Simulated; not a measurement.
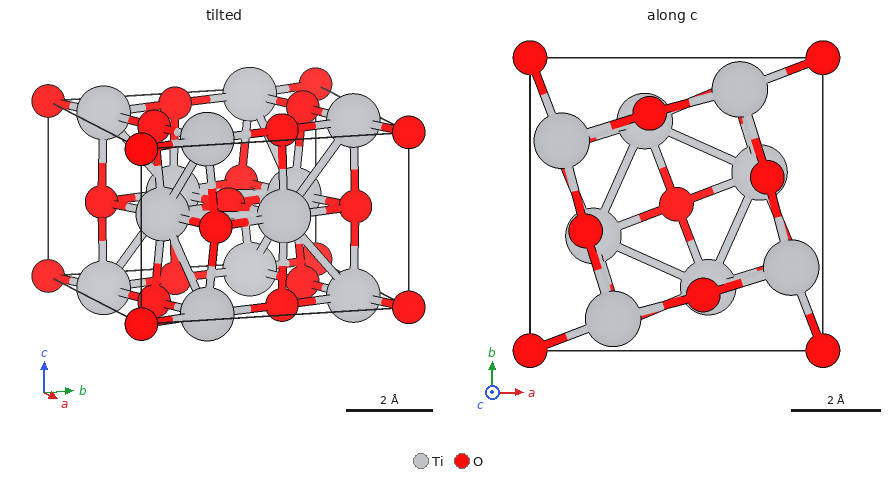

Ball-and-stick representation of a periodic structure, projected slightly off an axis and along the c axis. Lines trace the edges of the conventional unit cell.

Cell constants: a = 6.60 Å, b = 6.60 Å, c = 4.14 Å, α = 90.00°, β = 90.00°, γ = 90.00°.

The bonds drawn are O–Ti up to 2.61 Å, Ti–Ti up to 2.94 Å (cut-off distances).

> What is the chemical formula?

Ti₄O₅. The cell holds 8 Ti, 10 O, counting shared atoms by their share.

> State the lattice type.

Body-centred tetragonal.

> Identify the space group.

I4/m (No. 87), with Ti on 8h, O on 8h and O on 2a.

> Describe the bonded network.

The bonds build a three-dimensional framework.

Its origin is a structure listed in the Materials Project. This is the structure after a relaxation with the program, DFT r2SCAN, scalar-relativistic, plane waves, PAW.

Timing: a run of the r2SCAN cell relaxation behind this (9 atoms in its input) took 90 s of wall time on 4 threads of Arm Neoverse V1, with a peak memory of 1.1 GiB. The host was shared, and the program was a development build.
